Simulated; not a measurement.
A periodic structure is given below.

```cif
data_structure
_symmetry_space_group_name_H-M 'P 1'
_symmetry_Int_Tables_number 1
_cell_length_a 3.0745
_cell_length_b 3.0745
_cell_length_c 45.1857
_cell_angle_alpha 90.000
_cell_angle_beta 90.000
_cell_angle_gamma 120.000
_cell_volume 369.90
loop_
_atom_site_label
_atom_site_type_symbol
_atom_site_fract_x
_atom_site_fract_y
_atom_site_fract_z
_atom_site_occupancy
Si1 Si 0.66667 0.33333 0.02082 1
Si2 Si 0.00000 0.00000 0.29860 1
Si3 Si 0.33333 0.66667 0.07638 1
Si4 Si 0.66667 0.33333 0.18749 1
Si5 Si 0.00000 0.00000 0.13193 1
Si6 Si 0.33333 0.66667 0.24304 1
C1 C 0.66667 0.33333 0.14582 1
C2 C 0.00000 0.00000 0.09026 1
C3 C 0.33333 0.66667 0.20138 1
C4 C 0.66667 0.33333 0.31249 1
C5 C 0.00000 0.00000 0.25693 1
C6 C 0.33333 0.66667 0.03471 1
Si7 Si 0.33333 0.66667 0.35415 1
Si8 Si 0.66667 0.33333 0.63193 1
Si9 Si 0.00000 0.00000 0.40971 1
Si10 Si 0.33333 0.66667 0.52082 1
Si11 Si 0.66667 0.33333 0.46526 1
Si12 Si 0.00000 0.00000 0.57638 1
C7 C 0.33333 0.66667 0.47915 1
C8 C 0.66667 0.33333 0.42360 1
C9 C 0.00000 0.00000 0.53471 1
C10 C 0.33333 0.66667 0.64582 1
C11 C 0.66667 0.33333 0.59026 1
C12 C 0.00000 0.00000 0.36804 1
Si13 Si 0.00000 0.00000 0.68749 1
Si14 Si 0.33333 0.66667 0.96526 1
Si15 Si 0.66667 0.33333 0.74304 1
Si16 Si 0.00000 0.00000 0.85415 1
Si17 Si 0.33333 0.66667 0.79860 1
Si18 Si 0.66667 0.33333 0.90971 1
C13 C 0.00000 0.00000 0.81249 1
C14 C 0.33333 0.66667 0.75693 1
C15 C 0.66667 0.33333 0.86804 1
C16 C 0.00000 0.00000 0.97915 1
C17 C 0.33333 0.66667 0.92360 1
C18 C 0.66667 0.33333 0.70138 1
```

> Say what kind of structure these coordinates give.

The formula is SiC. Symmetry: R3m (No. 160), rhombohedral (trigonal R) lattice. In the cell are 18 Si, 18 C, which makes 18 formula units. With all contacts inside bonding distance counted, the coordination numbers are Si 3 to 4 (mean 3.8) and C 3 to 4 (mean 3.8). The contacts within bonding distance build SiC layers parallel to (001).

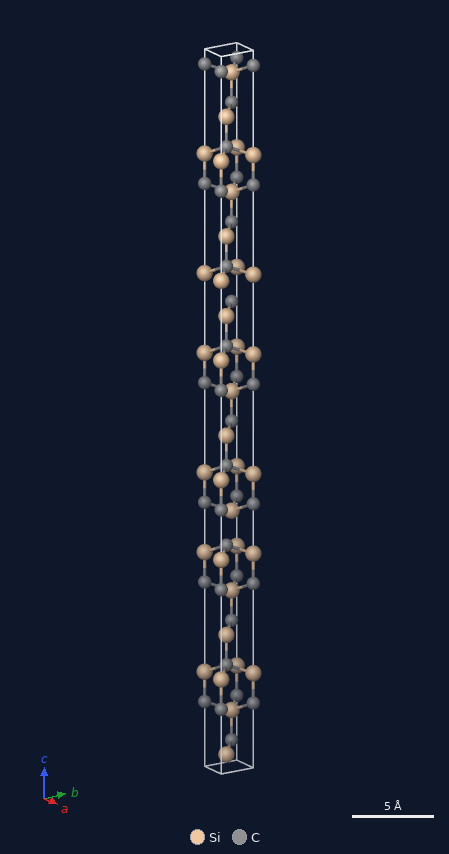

The image is a ball-and-stick drawing of a crystal, viewed slightly off an axis. Thin lines show the conventional unit cell, with boundary atoms drawn in all their periodic places. Colours: silicon light orange, carbon grey.

Provenance: a structure as deposited in the Crystallography Open Database. The cell was then strained or its atoms displaced on purpose. The program was used for an electronic-structure calculation on it.

Timing: the PBE single point behind this (12 atoms in its input) needed 11 s of wall time on 2 threads of Arm Neoverse V2, with a peak memory of 0.48 GiB. Launch command: `dft run input.yaml --threads 2 --pin off --max-ram 5120MiB --backend cpu --events-out ev --progress --plain --runs-dir out`. The host was shared with other jobs. The program was a development build.
